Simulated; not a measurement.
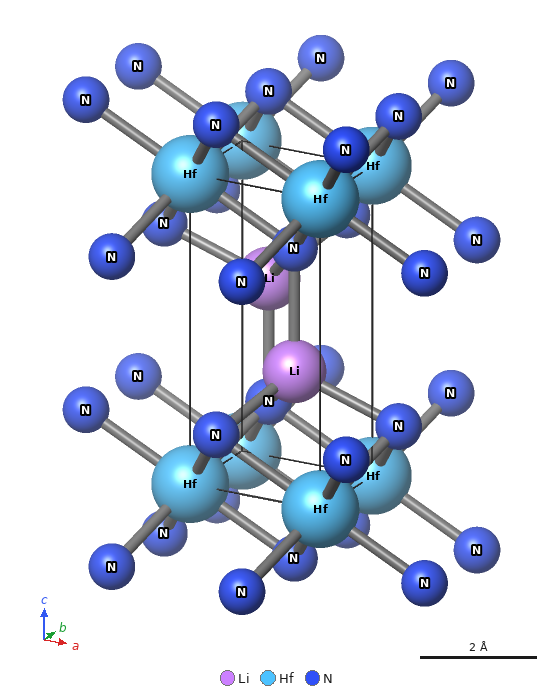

The image is a ball-and-stick drawing of a crystal, viewed slightly off an axis. One conventional unit cell is outlined, and atoms on its boundary appear in each equivalent place. A few atoms beyond the faces are included. Cell: a = 3.26 Å, b = 3.26 Å, c = 5.47 Å, α = 90.00°, β = 90.00°, γ = 120.00°.

It goes back to a structure listed in the Materials Project. Earlier steps of the study may have refined or changed the cell and positions. A calculation with the program used it as input.

Q: Explain the picture.

A: This is Li2HfN2. The atoms follow space group P-3m1 (No. 164); the Bravais lattice is primitive hexagonal. In terms of structure types, this is CaAl₂Si₂ type. With Z = 1, the cell contains 2 Li, 1 Hf, 2 N. Each Li has four N in a distorted tetrahedral arrangement at about 2.1 to 2.2 Å. The Hf atoms are each bonded to six N in an octahedral arrangement at about 2.2 Å. The N atoms are each bonded to four Li and three Hf (about 2.1 to 2.2 Å to Li, 2.2 Å to Hf). Some metal-metal contacts may not be counted. With all bonds counted the structure is a three-dimensional framework. Leaving out the bonds to Li, what remains is HfN2 layers parallel to (001).

Computed with DFT LDA, scalar-relativistic, plane waves, PAW. Settings: a basis cut at 420 eV, k-point mesh 9×9×6, Gaussian smearing of 0.02 eV, no spin polarisation.

Q: Is the electronic structure metallic or gapped?

A: A semiconductor at this level, with a gap of 1.72 eV, indirect.

Q: What net charge does each kind of atom have (Bader)?

A: Li +0.82 e; Hf +2.18 e; N -1.91 e.

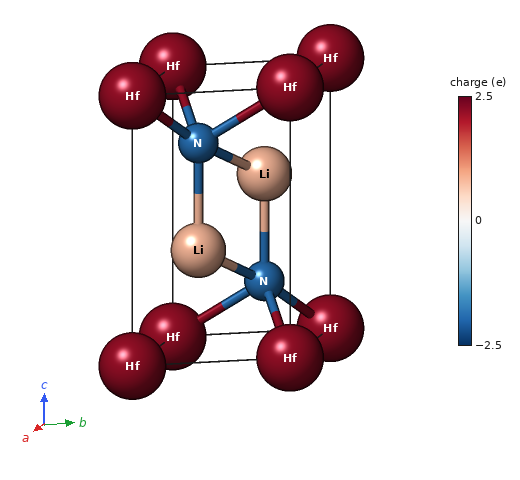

The atoms coloured by those charges. The run's cell of 5 atoms is drawn.

Q: Is the structure relaxed at this level of theory?

A: No. The largest force is 0.36 eV/Å, on N. The pressure is -9.8 GPa, so the cell would contract.

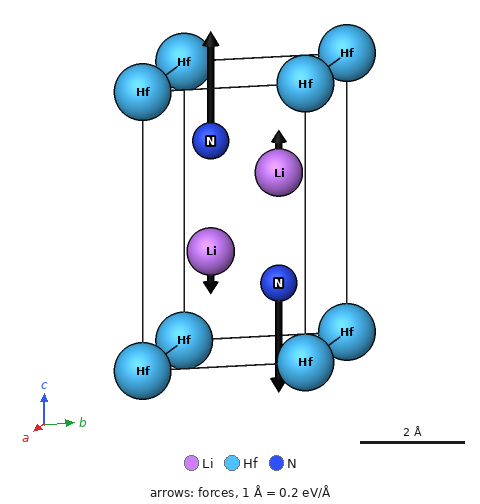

The forces as arrows. The run's cell of 5 atoms is drawn.

Run time: the LDA single point behind this (5 atoms in its input) needed 48 s of wall time on one thread (processor not recorded). The program was a development build.
